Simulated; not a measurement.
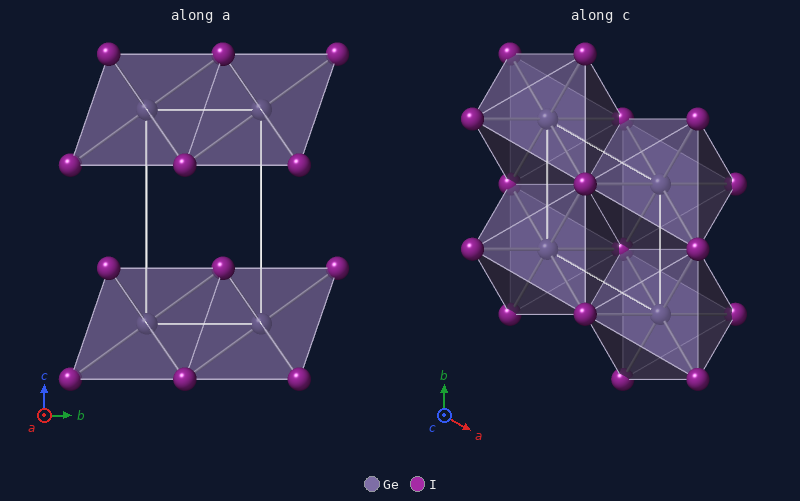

Polyhedral drawing of the structure, looking along the a axis and along the c axis. Lines trace the edges of the simulation cell. A few atoms beyond the faces are included.

Full input:
```yaml
crystal:
  lattice:
    - [4.2180088459, 0.0, 0.0]
    - [-2.1090044229, 3.6529028139, 0.0]
    - [0.0, 0.0, 6.8350825175]
  atoms:
    - { symbol: Ge, position: [0.0, 0.0, 0.0] }
    - { symbol: I, position: [0.3333333333, 0.6666666667, 0.259106935] }
    - { symbol: I, position: [0.6666666667, 0.3333333333, 0.740893065] }
basis:
  ecutwfc: 420
  ecutrho_ratio: 4
kpoints:
  mp_grid: { grid: [6, 6, 4] }
hamiltonian:
  xc: pbesol
scf:
  occupations: { method: gaussian, width: 0.05 }
output:
  forces: true
  stress: true
  eigenvalues: true
  populations: true
  topological_invariants: true
magnetization:
  noncollinear: true
  spin_orbit: true
```
Run as:
```sh
dft run input.yaml --threads 4 --pin off --max-ram 9216MiB --backend cpu --events-out ev --progress --plain --runs-dir out
```

All computed values are from DFT PBEsol, spin-orbit coupling, plane waves, PAW. Settings: 420 eV cutoff, the zone sampled with 6×6×4 points, Gaussian smearing of 0.05 eV, no moments seeded, so the run stays non-magnetic, spinor wavefunctions.

> What is the band gap, if any?

A semiconductor at this level, with a gap of 1.67 eV on the k-mesh (the true edges may lie between mesh points, so the gap can be somewhat smaller).

> What is the pressure at this volume?

The computed pressure is -0.8 GPa (stretched: it would shrink).

The initial geometry was a structure as deposited in the Crystallography Open Database. Earlier steps of the study may have refined or changed the cell and positions. It went into a calculation with the program.

Cost: the PBEsol single point with spin-orbit coupling behind this (3 atoms in its input) took 1.9 min (wall time) on 4 threads of Arm Neoverse V1, with a peak memory of 1.2 GiB. The host was shared, and the program was a development build.
